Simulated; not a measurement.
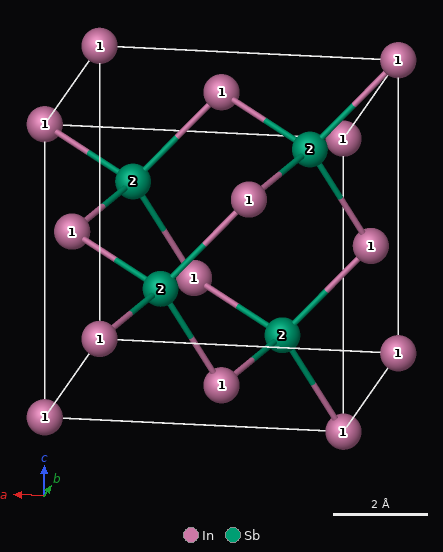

This is a symmetric starting cell of InSb. The picture is a ball-and-stick view of the conventional cell (4 times the calculation's cell), seen from a free direction. Lengths and directions refer to the drawn axes.

All numbers below come from an electronic-structure code, DFT PBEsol, scalar-relativistic, plane waves, PAW. Set-up: plane-wave cutoff 420 eV; k-point mesh 12 × 12 × 12; occupations gaussian; smearing width 0.1 eV; no spin polarisation.

The variant: All lengths are scaled by −2.2 % (volume −6.5 %), the atoms keeping their fractional coordinates. No relaxation follows. The starting cell wasn't computed here and needn't be at equilibrium, so the pressure needn't be due to the change alone.

Input file:
```yaml
crystal:
  lattice:
    - [0.0, 3.167645454, 3.167645454]
    - [3.167645454, 0.0, 3.167645454]
    - [3.167645454, 3.167645454, 0.0]
  atoms:
    - { symbol: In, position: [0.0, 0.0, 0.0] }
    - { symbol: Sb, position: [0.75, 0.75, 0.75] }
basis:
  ecutwfc: 420
kpoints:
  mp_grid: { grid: [12, 12, 12] }
hamiltonian:
  xc: pbesol
scf:
  occupations: { method: gaussian, width: 0.1 }
output:
  forces: true
  stress: true
  eigenvalues: true
```

Launched with:
```bash
dft run input.yaml --threads 1 --pin off --max-ram 1331MiB --backend cpu --events-out ev --progress --plain --runs-dir out
```

### What does the calculation give for the changed structure?

Some distances before and after: In–Sb 2.805 → 2.743 Å. The space group stays F-43m (No. 216). The pressure is 4.5 GPa (not all of it need come from the change, since the unchanged cell can be under pressure at this level too). All forces vanish by symmetry.

The changed structure in the same view:

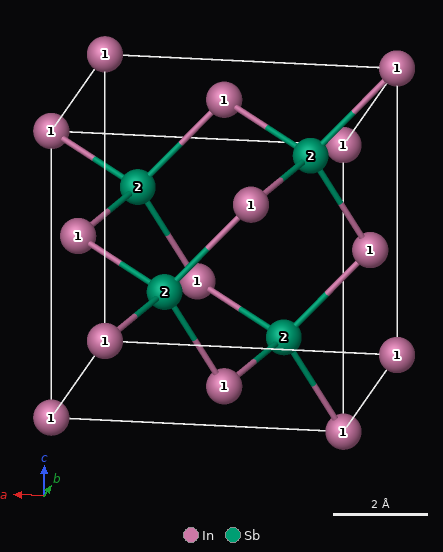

The PBEsol single point behind this (2 atoms in its input) took 4.2 s (wall time) on one thread (processor not recorded). The program was a development build.
